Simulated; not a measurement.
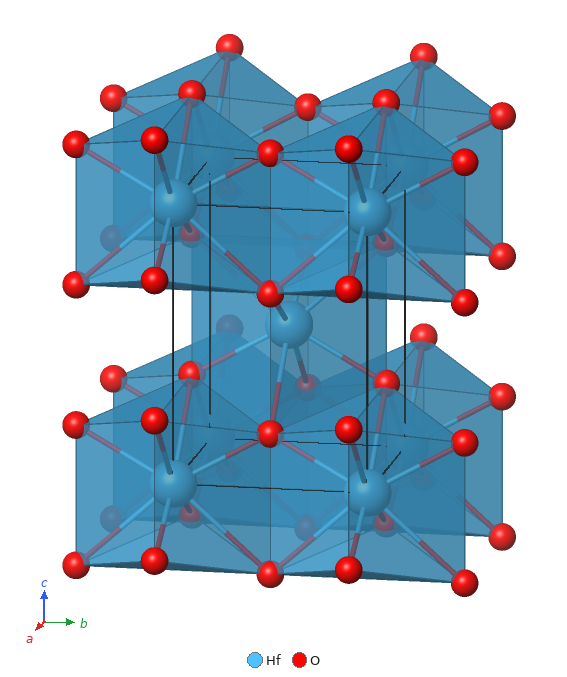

Structure drawing (polyhedral), viewed slightly off an axis. Atoms at the boundary of the simulation cell (the box) are drawn once for each face, edge or corner they touch. Some neighbours outside the box are added.

Input for the calculation:
```yaml
crystal:
  lattice:
    - [3.6043047991, 0.0, 0.0]
    - [0.0, 3.6043047991, 0.0]
    - [0.0, 0.0, 5.2639673039]
  atoms:
    - { symbol: Hf, position: [0.5, 0.5, 0.5] }
    - { symbol: Hf, position: [0.0, 0.0, 0.0] }
    - { symbol: O, position: [0.0, 0.5, 0.6932520932] }
    - { symbol: O, position: [0.5, 0.0, 0.8067479068] }
    - { symbol: O, position: [0.5, 0.0, 0.3067479068] }
    - { symbol: O, position: [0.0, 0.5, 0.1932520932] }
basis:
  ecutwfc: 420
kpoints:
  mp_grid: { grid: [6, 6, 4] }
  band_path:
    path:
      - [[0.0, 0.0, 0.0], [0.0, 0.5, 0.0], [0.5, 0.5, 0.0], [0.0, 0.0, 0.0], [0.0, 0.0, 0.5], [0.0, 0.5, 0.5], [0.5, 0.5, 0.5], [0.0, 0.0, 0.5]]
      - [[0.0, 0.5, 0.0], [0.0, 0.5, 0.5]]
      - [[0.5, 0.5, 0.0], [0.5, 0.5, 0.5]]
    npoints: 14
hamiltonian:
  xc: pbesol
scf:
  occupations: { method: gaussian, width: 0.02 }
  n_extra_bands: 15
output:
  forces: true
  stress: true
  eigenvalues: true
  populations: true
  dos: { projected: true, de: 0.02, nscf_kmesh: { grid: [9, 9, 6] } }
  bader: true
  write_density: true
  write_potential: true
  elf: true
  volumetric_format: npy
```
Run as:
```sh
dft run input.yaml --threads 2 --pin off --max-ram 5120MiB --backend cpu --events-out ev --progress --plain --runs-dir out
```

Setup: unnamed code, DFT PBEsol, scalar-relativistic, plane waves, PAW; a 420 eV plane-wave basis, k-grid 6×6×4, Gaussian smearing of 0.02 eV, no spin polarisation.

Question: Metal or not?

Answer: An insulator at this level, with a gap of 4.55 eV, indirect; the smallest direct gap is 4.62 eV.

Question: What is the pressure at this volume?

Answer: The computed pressure is -7.5 GPa (stretched: it would shrink).

The model was built from a structure listed in the Materials Project. Earlier steps of the study may have refined or changed the cell and positions. It was run through an electronic-structure code as a DFT input.

At this level of theory the cell isn't at rest (stretched, at -7 GPa), so its distances can differ from those at equilibrium, the more so the softer the solid.

Time and hardware: a run of the PBEsol single point behind this (6 atoms in its input) took 28 s of wall time on 2 threads of Arm Neoverse V2, with a peak memory of 0.5 GiB. The host was shared, so the time is rough. The program was a development build.
